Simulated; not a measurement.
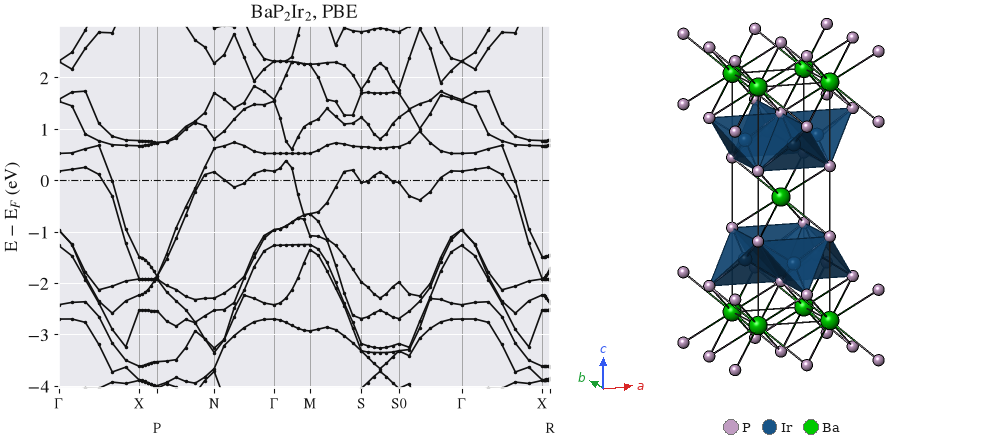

Band structure, beside the structure. Energies are counted from the Fermi level. The path runs straight from each named point to the next. The path has few k points, so lines between them are rough.

The input:

```
crystal:
  lattice:
    - [0.0, 4.009429, 0.0]
    - [4.009429, 0.0, 0.0]
    - [2.004715, 2.004715, -6.387043]
  atoms:
    - { symbol: P, position: [0.3523, 0.3523, 0.2954] }
    - { symbol: P, position: [0.6477, 0.6477, 0.7046] }
    - { symbol: Ir, position: [0.75, 0.25, 0.5] }
    - { symbol: Ir, position: [0.25, 0.75, 0.5] }
    - { symbol: Ba, position: [0.0, 0.0, 0.0] }
  symmetry: { tolerance: 0.0003 }
kpoints:
  mp_grid: { grid: [9, 9, 9], shift: [0, 0, 0] }
  band_path:
    path:
      - [0.0, 0.0, 0.0]
      - [0.5, 0.5, 0.5]
      - [0.5, 0.5, 0.25]
      - [0.0, 0.5, 0.0]
      - [0.0, 0.0, 0.0]
      - [0.0, 0.0, -0.5]
      - [0.0, 0.45074216, -0.27462892]
      - [0.0, 0.54925784, 0.27462892]
      - [0.0, 0.0, 0.0]
      - [0.5, 0.5, 0.5]
      - [0.45074216, 0.54925784, 0.5]
    npoints: 6
magnetization:
  spin_polarized: false
scf:
  occupations: { method: fermi_dirac }
  lower_state_search: "off"
  max_iter: 200
hamiltonian:
  pseudopotentials: { kind: paw }
  xc: pbe
basis:
  ecutwfc: 420
  fft_grid_basis: typed
output:
  forces: true
  stress: true
  eigenvalues: true
  bader: true
  populations: true
  elf: true
  write_potential: true
  volumetric_format: npy
  dos:
    e_range: [-12, 8]
    de: 0.05
    projected: { site_lists: { Ba: [Ba], Ir: [Ir], P: [P] } }
checkpoint:
  read: saved_state
```

Metal, semiconductor or insulator?

Answer. A metal: bands cross the Fermi level along this path.

The atoms aren't at rest in this cell (largest force 0.3 eV/Å), so the relaxed material can differ. Spin-orbit coupling is left out, which matters for Ir.

Cost: the run behind this (5 atoms in its input) took 54 s on one thread (processor not recorded). The program was a development build.
